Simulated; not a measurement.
Al

Input file:

```
crystal:
  lattice:
    - [-1.59121869, 1.59121869, 1.59121869]
    - [1.59121869, -1.59121869, 1.59121869]
    - [1.59121869, 1.59121869, -1.59121869]
  atoms:
    - { symbol: Al, position: [0.0, 0.0, 0.0] }
basis:
  ecutwfc: 500
kpoints:
  mp_grid: { grid: [18, 18, 18] }
hamiltonian:
  xc: r2scan
scf:
  occupations: { method: gaussian, width: 0.1 }
output:
  forces: true
  stress: true
  eigenvalues: true
  write_density: true
  write_potential: true
  elf: true
  volumetric_format: npy
relax:
  adjacent_minimum: "off"
  f_tol: 0.005
  max_steps: 80
  cell: { stress_tol: 0.05 }
```

Launched as:

```sh
dft run input.yaml --threads 2 --pin off --max-ram 5120MiB --backend cpu --events-out ev --progress --plain --runs-dir out
```

Below, planes, directions and counts refer to the conventional cell (a = 3.19 Å, b = 3.19 Å, c = 3.19 Å, α = 90.00°, β = 90.00°, γ = 90.00°).

Space group Im-3m; a cell that goes back to a database of computed crystals (as listed there, or changed since), not necessarily the ambient phase; computed without spin polarisation.

Method: DFT r2SCAN, scalar-relativistic, plane waves, PAW.

> What will maps of the valence pseudo-density and electron localisation function show?

Al–Al (2.76 Å): the density is about 0.21 e/Å³ at the midpoint; the ELF peaks at about 0.65 between the atoms.

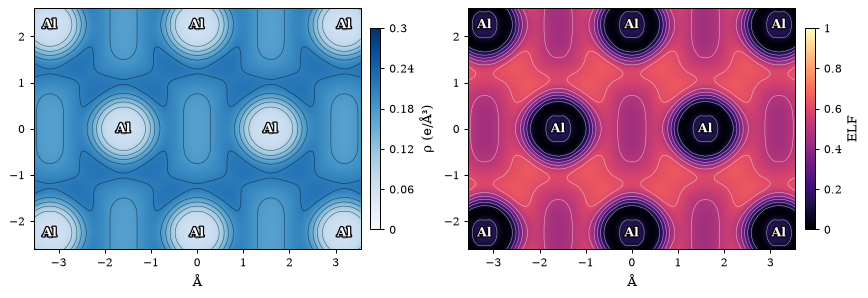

Computed valence pseudo-density and electron localisation function on the (101) plane of the conventional cell, in this order. 

In a PAW calculation such maps are meaningful between the atoms, not at the nuclei.
